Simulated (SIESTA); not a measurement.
System: SnO₂, space group R-3m (No. 166).

Structure:
```
CELL_PARAMETERS angstrom
1.61709 0.93363 4.80059
-1.61709 0.93363 4.80059
0.00000 -1.86726 4.80059
ATOMIC_POSITIONS crystal
Sn 0.50000 0.50000 0.50000
O 0.76283 0.76283 0.76283
O 0.23717 0.23717 0.23717
```

Computed with SIESTA 5.4.2: DFT in numerical atomic orbitals with pseudopotentials, no spin polarisation; energies at scaled volumes of the given cell, shape and fractions fixed, counted from the fit's minimum, third-order Birch-Murnaghan fit. Level: LDA.

k mesh 10×10×10; occupations Fermi–Dirac; smearing width 0.05 eV; potentials PseudoDojo 0.4 standard, converted to PSML, two zetas on semicore shells; program settings basis DZP, mesh cutoff 800 Ry.

Predict the energy and pressure against volume. The volume takes the values 13.63, 13.92, 14.21, 14.50, 14.79, 15.08, 15.37 Å³/atom.

A third-order Birch–Murnaghan fit gives V0 = 14.08 Å³/atom, B0 = 163 GPa and B′ = 4.9. The energy is 7.90 meV/atom at volume 13.63 Å³/atom and 50.30 meV/atom at 15.37 Å³/atom; the lowest computed point is at volume 14.21 Å³/atom (0.57 meV/atom), and no other minimum shows. The pressure falls from 5.75 GPa at volume 13.63 Å³/atom to −11.50 GPa at 15.37 Å³/atom, and changes sign near 14.08 Å³/atom.

```tsv
volume (Å³/atom)	energy (meV/atom)	pressure (GPa)
13.63	7.90	5.75
13.92	0.99	1.96
14.21	0.57	-1.42
14.50	5.91	-4.42
14.79	16.37	-7.07
15.08	31.35	-9.42
15.37	50.30	-11.50
```

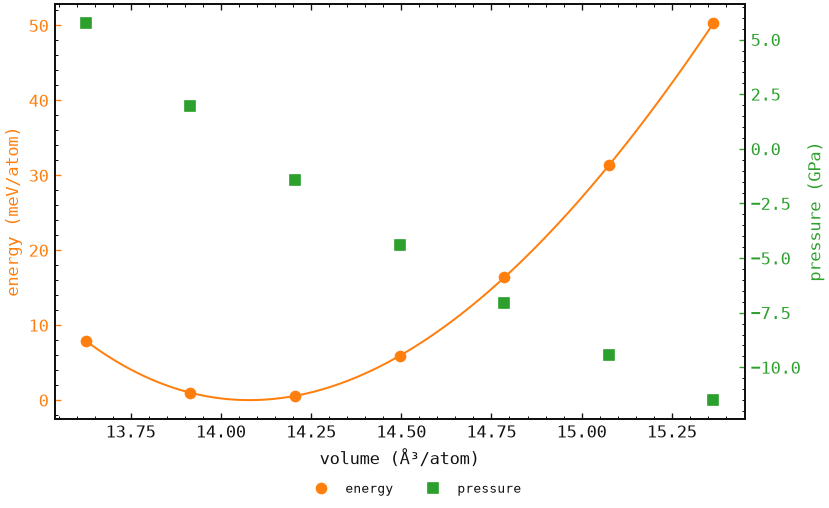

Caveats: mulliken charges of long orbitals; the atomic fractions, and in a volume scan the shape, are frozen while scaling, which makes layered, chain and framework solids too stiff.

Timing: a run of the LDA equation of state behind this (3 atoms in its input) took 18 min on one thread of Arm Neoverse V2. The host was shared with other jobs, which can slow a run.
